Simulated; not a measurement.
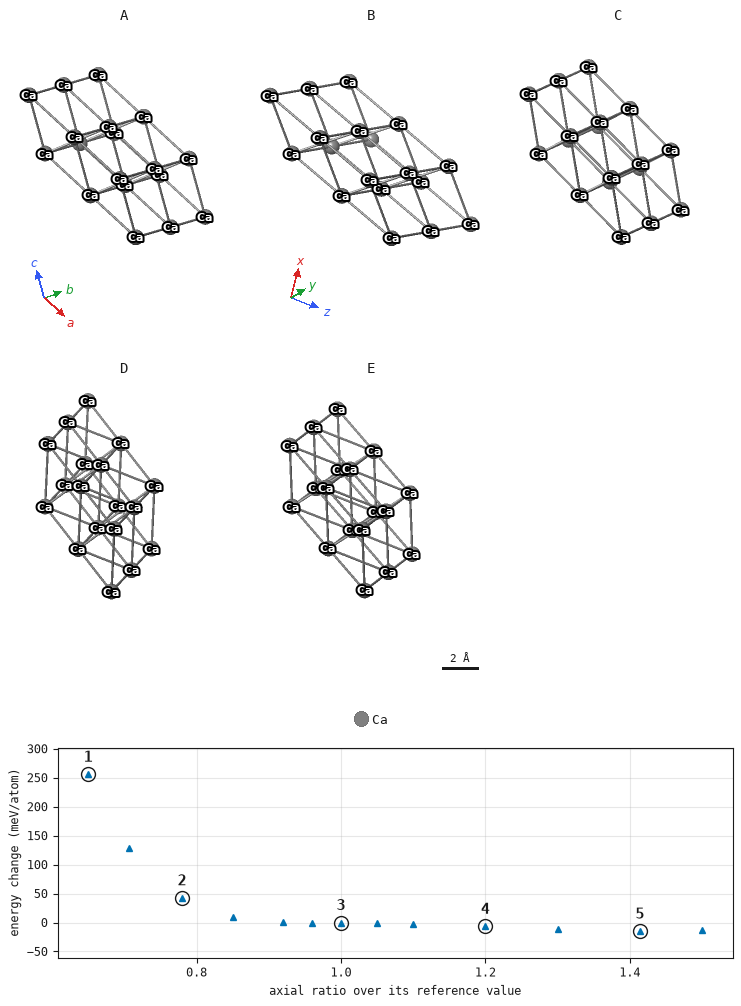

A scan of solid Ca (Im-3m): the ratio of the cell's length along z to its lengths across, counted as 1 for the reference, is changed at fixed volume (a tetragonal or Bain path), with the atoms kept at their fractional coordinates. x, y and z are the Cartesian axes of the input. The frames are shuffled; the numbered points of the plot belong to them. Style: ball-and-stick. Shown: the cell of the calculation, repeated 2 × 2 × 1 with one cell outlined, slightly off an axis.

The calculation used DFT PBE, scalar-relativistic, plane waves, PAW. Settings: plane-wave cutoff 420 eV; k-point mesh 16 × 16 × 16; occupations gaussian; smearing width 0.15 eV; no spin polarisation. Energies (free energies at the smearing named) are counted from the cell as listed in its source, which wasn't relaxed.

Which frame belongs to which numbered point?

Answer. Point 1 is frame D (the relative ratio 0.65, 256.0 meV/atom); 2 is frame E (the relative ratio 0.78, 42.7 meV/atom); 3 is frame C (the relative ratio 1.00, 0.0 meV/atom); 4 is frame A (the relative ratio 1.20, −6.5 meV/atom); 5 is frame B (the relative ratio 1.414, −14.8 meV/atom). Of the computed points the lowest is at the relative ratio 1.414, −14.8 meV/atom. The end points stand at 256.0 meV/atom (0.65) and −12.1 meV/atom (1.50). The unrelaxed reference is under a pressure of −1.0 GPa. The distortion takes the space group from Im-3m to I4/mmm. At the relative ratio 1.50 the cell of the drawing goes a 3.880 → 4.034 Å, b 3.880 → 4.034 Å, c 3.880 → 4.034 Å, α 109.5° → 122.0°, β 109.5° → 122.0°, γ 109.5° → 86.6°.

Time and hardware: 13 of the runs behind this (PBE single point) needed 3.8 to 12 s of wall time each (median 8.1 s), on one thread (processor not recorded). Launch command: `dft run input.yaml --threads 1 --pin off --max-ram 1228MiB --backend cpu --events-out ev --progress --plain --runs-dir out`. The program was a development build.
